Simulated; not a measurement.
**K4HgP2: geometry relaxation (part 1 of 2)**

System: K4HgP2 (R-3m, 7 atoms in the cell).
Method: DFT, PBE, plane waves, PAW, no spin polarisation.

The structure derives from an entry of the Crystallography Open Database. Figures and captions count atoms from 1; the log counts them from 0 in places.

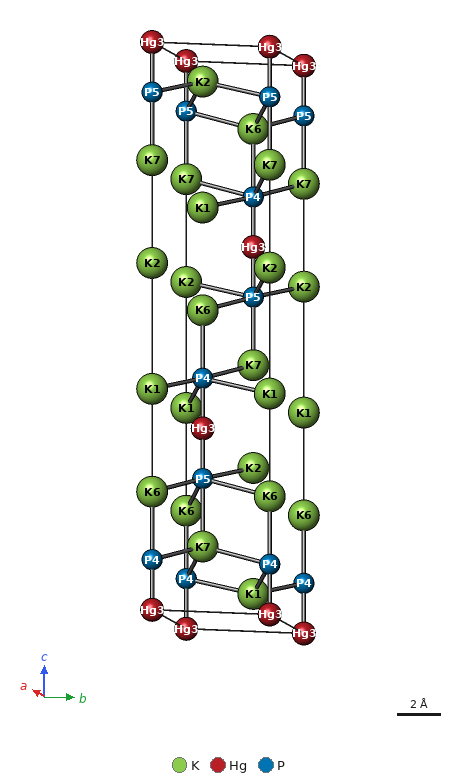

**Figure 1.** The structure as given in the input (ball-and-stick view of the cell 3 times as large as that of the calculation, set on its symmetry axes, seen at an oblique angle; atoms are numbered from 1 in the order of the input).

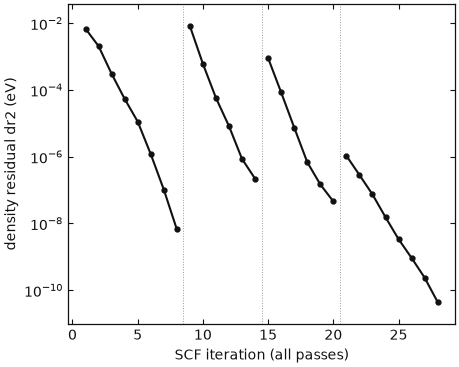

**Figure 2.** Convergence of the self-consistent field: density residual dr2 against the SCF iteration. The dotted lines part the SCF passes of the relaxation: geometry steps, rejected trials and re-solves on a re-selected basis. The passes take 8, 6, 6 and 8 iterations.

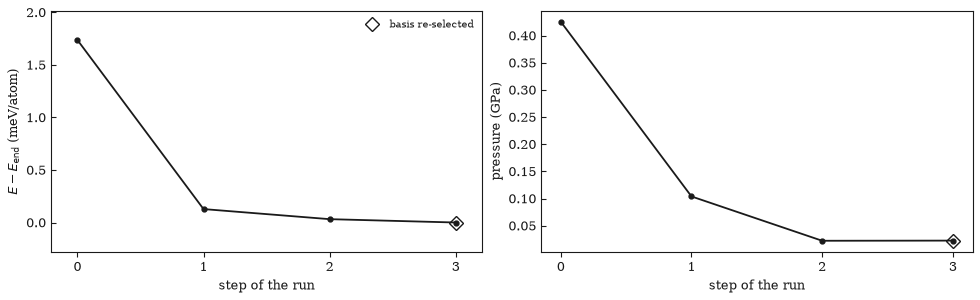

**Figure 3.** Progress of the relaxation, step by step (the first geometry is step 0 here and step 1 in the log).

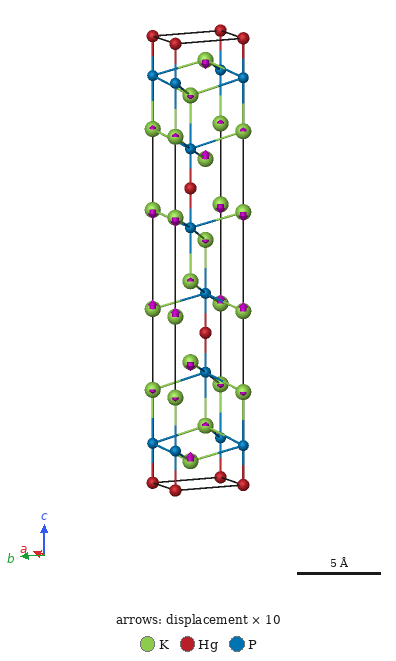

**Figure 4.** The starting structure with the displacements (without the part carried along by the change of the cell) as pink arrows, magnified 10 times (ball-and-stick view of the cell 3 times as large as that of the calculation, set on its symmetry axes, seen at an oblique angle). The largest moves relative to the cell, 0.057 Å, are those of K1 and K2. By element the largest moves are K 0.057 Å, P 0.004 Å. Hg stays in place. The drawn cell changes as follows: a = b 5.685 → 5.697 Å (+0.2 %), c 27.042 → 27.307 Å (+1.0 %); the volume changes by +1.4 %. Among the contacts that change: Hg3–P4 2.388 → 2.415 Å, P4–K7 3.431 → 3.447 Å, K1–P4 3.398 → 3.394 Å. The space group stays R-3m (No. 166). The energy falls by 1.7 meV per atom in 2 geometry steps. The largest force component goes from 0.21 to 0.0057 eV/Å. The pressure goes from 0.43 to 0.02 GPa. A last SCF at the same geometry on a re-selected plane-wave basis shifts the energy by next to nothing (0.0 meV per atom). (Atoms are counted from 1 in the order of the input.)

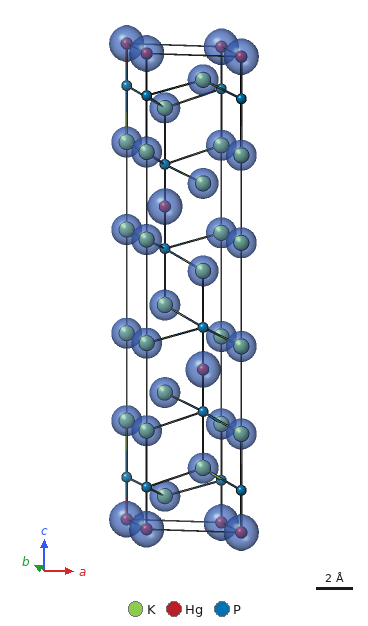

**Figure 5.** Isosurface of the valence electron density at 0.8 e/Å³ (blue), seen at an oblique angle. Sticks mark near contacts. The outline is the cell set on symmetry axes. At this value the density breaks into separate islands; it holds about 60 % of the electrons treated as valence (semicore included). It is pinched off along the Hg–P (2.41 Å), K–P (3.24 Å), K–P (3.39 Å) and K–P (3.45 Å) contacts. On the grid the lowest density along these lines, outside the cores, is 0.59 e/Å³ (Hg–P, 2.41 Å), 0.08 e/Å³ (K–P, 3.24 Å), 0.08 e/Å³ (K–P, 3.39 Å) and 0.07 e/Å³ (K–P, 3.45 Å). The plotted fields are those of the smooth pseudo-waves, so they aren't physical inside the PAW spheres.

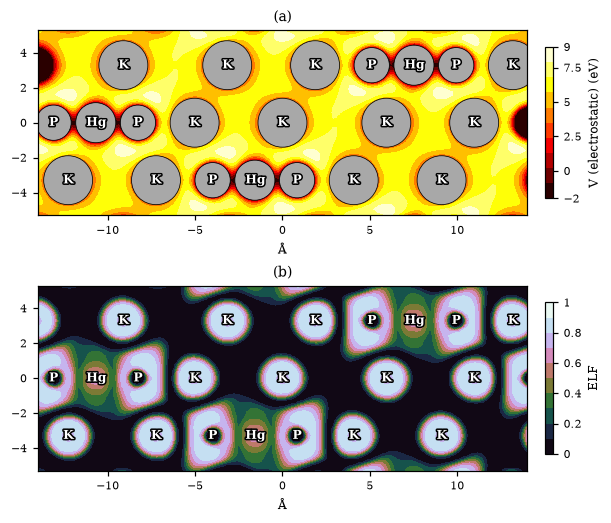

**Figure 6.** (a) electrostatic potential (local pseudopotential plus Hartree) felt by an electron; (b) ELF on the (110) plane of the conventional cell. Grey discs, where drawn, cover atomic cores. Atoms in the plane: K, Hg and P. Hg–P (2.41 Å): the ELF is about 0.45 at the midpoint. K–P (3.24 Å): the ELF peaks at about 0.80 in the valence shell of P, 0.9 Å from its nucleus, and drops to about 0.05 between the two atoms, which marks a closed-shell, largely ionic contact. K–P (3.39 Å): the ELF peaks at about 0.85 in the valence shell of P, 0.9 Å from its nucleus, and drops to about 0.05 between the two atoms (two separate closed shells). The strong features right at K and Hg lie inside the PAW spheres (semicore, d or f shells) and say nothing about bonding. Outside the cores the potential energy rises away from the atoms and is highest about 1.7 Å from the nearest atoms; outside the discs it spans about 10 eV, and its zero is arbitrary.

These pictures come from the run below.

Input file:
```yaml
crystal:
  lattice:
    - [2.842296, 4.923001, 0.0]
    - [-2.842296, 4.923001, 0.0]
    - [0.0, -3.281997, 9.013882]
  atoms:
    - { symbol: K, position: [0.3891, 0.3891, 0.1673] }
    - { symbol: K, position: [0.6109, 0.6109, 0.8327] }
    - { symbol: Hg, position: [0.0, 0.0, 0.0] }
    - { symbol: P, position: [0.0883, 0.0883, 0.2649] }
    - { symbol: P, position: [0.9117, 0.9117, 0.7351] }
    - { symbol: K, position: [0.208, 0.208, 0.624] }
    - { symbol: K, position: [0.792, 0.792, 0.376] }
  symmetry: { tolerance: 0.0003 }
kpoints:
  mp_grid: { grid: [4, 4, 4], shift: [0, 0, 0] }
magnetization:
  spin_polarized: false
scf:
  occupations: { method: cold, width: 0.1 }
hamiltonian:
  pseudopotentials: { kind: paw }
  xc: pbe
basis:
  ecutwfc: 420
output:
  forces: true
  stress: true
  eigenvalues: true
  write_density: true
  write_potential: true
  elf: true
  volumetric_format: npy
relax:
  max_steps: 40
  cell: {}
  f_tol: 0.05
  max_displacement: 0.5
```

Launched with:
```bash
dft run input.yaml --threads 1 --pin off --max-ram 2560MiB --backend cpu --events-out ev --progress --plain --runs-dir out
```

What the program printed:
```
Warning: crystal.lattice misses the space group found at crystal.symmetry.tolerance 3.0e-4 in a digit that the deck types, which is why this is a warning: making the lattice exact moves one of its numbers by a whole unit of that number's last typed decimal, or more. The operation that it misses by the most changes a squared length by the fraction 7.05e-7. The run uses the lattice that is a stretch of the typed one, with no rotation, onto the one that keeps every operation to a double's rounding (on a very oblique basis the stretch itself rounds by more); the deck's lattice vector that moved farthest moved by 1.98e-6 Å. To run the lattice as typed, set crystal.symmetry.tolerance under 7.05e-7, the least fraction by which an operation that the lattice misses changes a squared length (the same key also sets how far an atom may lie from its image, so lowering it can lose operations that the atoms keep only within it), or set crystal.symmetry.detect: false (a key that needs symmetry detection or time reversal refuses this as the deck is read). crystal.lattice made exact, in Å and degrees: [[2.8422959762853988, 4.9230010410747935, -1.0012891166512611e-6], [-2.8422959762853988, 4.9230010410747935, -1.0012891166512611e-6], [0.0, -3.281998860716521, 9.013882667526637]]. Pasted over the deck's crystal.lattice, beside positions in fractional coordinates, it runs the same cell (given as lengths and angles, that cell in the form's own orientation, a rigid turn of the misfit's size from the one run here, for which a checkpoint.post_process_only pass over this run's state can be refused: where this run relaxes nothing, give such a pass this deck's own crystal.lattice, as typed; behind a relaxation, as crystal.lattice, the state's own cell, identity.cell in its checkpoint.json), and a matrix so pasted ends this notice, except on a very skew basis of the lattice, where the rounding of the pasted numbers themselves can read as a misfit: the cell is then moved again, and that move is told again. The lattice as run is in this notice's lattice.as_run_ang field (Run.prep()["deck_notices"] in Python, the deck_notice line of an events file, deck_notices of dft run --dry-run=json, or deck_notices in record.json in the deck's checkpoint.write directory).
Engine: dft, x86_64-unknown-linux-gnu
Pseudopotentials: kind: paw
Pseudopotential: K, paw, valence charge 9, recommended cutoff 420 eV (normal), K.paw
Pseudopotential: Hg, paw, valence charge 20, recommended cutoff 420 eV (normal), Hg.paw
Pseudopotential: P, paw, valence charge 5, recommended cutoff 420 eV (normal), P.paw
Functional definition: PBE
  parameter kappa = 0.804
  parameter beta = 0.06672455060314922
  exchange = pbe_x(kappa = kappa, mu = beta*pi^2/3)
  correlation = pbe_c(beta = beta)
Crystal: 7 atoms, lattice volume = 252.256 Å³
Basis set: ecut = 420 eV, 4927 PW (Γ), exchange–correlation on 80×80×144 points (8 copies of the dense FFT grid, shifted against one another)
Bands: 40, of which v1, the nominal top of the filled ones, is band 33 counted from 1 (32 counted from 0)
Symmetry: 12 space group operations
Space group: R-3m (ITA 166), of the structure as read, at distance tolerance 1.9e-3 Å
k-points: 13 of 64
Non-local potential: K, projectors of the file, l = 0: 3, l = 1: 2, l = 2: 2
Non-local potential: Hg, projectors of the file, l = 0: 3, l = 1: 2, l = 2: 2, l = 3: 1
Non-local potential: P, projectors of the file, l = 0: 2, l = 1: 2, l = 2: 2
PAW form: soft (Blöchl's): semilocal exchange-correlation on the pseudo side does not see the compensation charge
PAW one-centre angular grid: K, 110 points (default); XC on 64 Gauss nodes
PAW one-centre angular grid: Hg, 590 points (default); XC on 64 Gauss nodes
PAW one-centre angular grid: P, 110 points (default); XC on 64 Gauss nodes
Initial density: superposition of atomic densities (neutral atoms: chi_scale 0, normalization atom), corrected by the library's trained network
Initial wavefunctions: pseudopotential atomic-orbital guess
Functional: x = pbe(κ = 0.804, μ = 0.2195149727645171), c = pbe(β = 0.06672455060314922)
SCF iter   1: F=—  HF=-21478.696769 eV  |F-HF|=—  |Δ(HF+E_count)|=         —  Δρ=1.07e-3  dr2=6.86e-3  ethr=1.77e-3  ⟨swp⟩=10.5  Hψ=2570  notcnv=0
preconditioner: auto → Resta (q_TF=auto, 2.182 Å⁻¹)  ε∞=2.8  [insulator: Δε(μ)=0.968 eV  Ē_g=12.258 eV  σ=0.100 eV  W_gap=1.00  n_scr=36 (ndim 8)  ℏωp=16.5 eV  f_vac=0.134  D(μ)=0.00/eV (n_scr^D=0)  ε∞_Penn≈2.8]
SCF iter   2: F=—  HF=-21478.697211 eV  |F-HF|=—  |Δ(HF+E_count)|=   4.41e-4  S|Δr|=    0.00e0  Δρ=5.37e-4  dr2=2.07e-3  ethr=1.04e-5  ⟨swp⟩=3.1  Hψ=1009  notcnv=0
SCF iter   3: F=—  HF=-21478.697133 eV  |F-HF|=—  |Δ(HF+E_count)|=   7.75e-5  S|Δr|=    0.00e0  Δρ=2.35e-4  dr2=3.06e-4  ethr=3.14e-6  ⟨swp⟩=2.0  Hψ=648  notcnv=0
SCF iter   4: F=—  HF=-21478.697181 eV  |F-HF|=—  |Δ(HF+E_count)|=   4.78e-5  S|Δr|=    0.00e0  Δρ=1.06e-4  dr2=5.42e-5  ethr=4.63e-7  ⟨swp⟩=2.2  Hψ=621  notcnv=0
SCF iter   5: F=—  HF=-21478.697403 eV  |F-HF|=—  |Δ(HF+E_count)|=   2.22e-4  S|Δr|=    0.00e0  Δρ=3.44e-5  dr2=1.13e-5  ethr=8.21e-8  ⟨swp⟩=2.3  Hψ=762  notcnv=0
SCF iter   6: F=—  HF=-21478.697408 eV  |F-HF|=—  |Δ(HF+E_count)|=   4.96e-6  S|Δr|=    0.00e0  Δρ=1.50e-5  dr2=1.20e-6  ethr=1.71e-8  ⟨swp⟩=2.0  Hψ=644  notcnv=0
SCF iter   7: F=—  HF=-21478.697410 eV  |F-HF|=—  |Δ(HF+E_count)|=   1.92e-6  S|Δr|=    0.00e0  Δρ=4.61e-6  dr2=1.04e-7  ethr=1.82e-9  ⟨swp⟩=2.7  Hψ=848  notcnv=0
SCF iter   8: F=-21478.697410 eV  HF=-21478.697410 eV  |F-HF|=8.45e-9  |Δ(HF+E_count)|=   1.92e-7  S|Δr|=    0.00e0  Δρ=1.26e-6  dr2=6.67e-9  ethr=1.52e-10  ⟨swp⟩=17.9  Hψ=3797  notcnv=0
SCF 1 converged in 8 iterations: F = -21478.697410 eV  dr2 = 6.67e-9
  greatest PAW one-centre occupation: 1.000 electrons in one spin orbital (limit 2), on the Hg atom at site 2 (counted from 0), in its partial waves of l = 0
relax step   1: F+E_penalty+E_count = -21478.69740987 eV  Δ(F+E_penalty+E_count) = +0.000e0 eV  max|allowed force component| = 2.086e-1 eV/Å  Δτ_max = 0.0000 Å  P = +0.425 GPa  Ω = 252.256 Å³  (8 SCF iters, dr2 threshold 1.00e-7 eV, accepted)
Crystal: 7 atoms, lattice volume = 254.708 Å³
Basis set: ecut = 420 eV, 4993 PW (Γ), exchange–correlation on 80×80×144 points (8 copies of the dense FFT grid, shifted against one another)
Initial density: handed on by an earlier stage of this run
Initial wavefunctions: those handed on with the density
iter 1 solved again at ethr=1.34e-5 eV; its pass at ethr=3.10e-3 eV (dr2=8.85e-3 eV) is discarded
SCF iter   1: F=—  HF=-21478.711032 eV  |F-HF|=—  |Δ(HF+E_count)|=         —  Δρ=1.36e-3  dr2=8.32e-3  ethr=1.34e-5  ⟨swp⟩=2.0  Hψ=3036  notcnv=0
preconditioner: auto → Resta (q_TF=auto, 2.178 Å⁻¹)  ε∞=2.8  [insulator: Δε(μ)=0.955 eV  Ē_g=12.230 eV  σ=0.100 eV  W_gap=1.00  n_scr=36 (ndim 8)  ℏωp=16.5 eV  f_vac=0.135  D(μ)=0.00/eV (n_scr^D=0)  ε∞_Penn≈2.8]
SCF iter   2: F=—  HF=-21478.708629 eV  |F-HF|=—  |Δ(HF+E_count)|=   2.40e-3  S|Δr|=    0.00e0  Δρ=4.41e-4  dr2=6.10e-4  ethr=1.26e-5  ⟨swp⟩=2.0  Hψ=770  notcnv=0
SCF iter   3: F=—  HF=-21478.708658 eV  |F-HF|=—  |Δ(HF+E_count)|=   2.82e-5  S|Δr|=    0.00e0  Δρ=1.67e-4  dr2=5.79e-5  ethr=9.24e-7  ⟨swp⟩=2.0  Hψ=839  notcnv=0
SCF iter   4: F=—  HF=-21478.708669 eV  |F-HF|=—  |Δ(HF+E_count)|=   1.19e-5  S|Δr|=    0.00e0  Δρ=3.10e-5  dr2=8.24e-6  ethr=8.77e-8  ⟨swp⟩=2.0  Hψ=852  notcnv=0
SCF iter   5: F=—  HF=-21478.708671 eV  |F-HF|=—  |Δ(HF+E_count)|=   1.89e-6  S|Δr|=    0.00e0  Δρ=1.48e-5  dr2=8.58e-7  ethr=1.25e-8  ⟨swp⟩=2.3  Hψ=647  notcnv=0
SCF iter   6: F=-21478.708673 eV  HF=-21478.708672 eV  |F-HF|=1.24e-7  |Δ(HF+E_count)|=   1.08e-6  S|Δr|=    0.00e0  Δρ=6.27e-6  dr2=2.20e-7  ethr=1.06e-9  ⟨swp⟩=13.8  Hψ=3986  notcnv=0
SCF 2 converged in 6 iterations: F = -21478.708673 eV  dr2 = 2.20e-7
relax step   2: F+E_penalty+E_count = -21478.70867257 eV  Δ(F+E_penalty+E_count) = -1.126e-2 eV  max|allowed force component| = 1.689e-2 eV/Å  Δτ_max = 0.0398 Å  P = +0.104 GPa  Ω = 254.708 Å³  energy of the carried Pulay correction = -1.406e-4 eV  (6 SCF iters, dr2 threshold 7.00e-7 eV, accepted)
Crystal: 7 atoms, lattice volume = 255.874 Å³
Basis set: ecut = 420 eV, 5035 PW (Γ), exchange–correlation on 80×80×144 points (8 copies of the dense FFT grid, shifted against one another)
iter 1 solved again at ethr=1.04e-6 eV; its pass at ethr=3.10e-3 eV (dr2=6.86e-4 eV) is discarded
```

The run behind this (7 atoms in its input) took 16 s on one thread of AMD EPYC 9R45 (Zen 5). The host was shared, and the program was a development build.
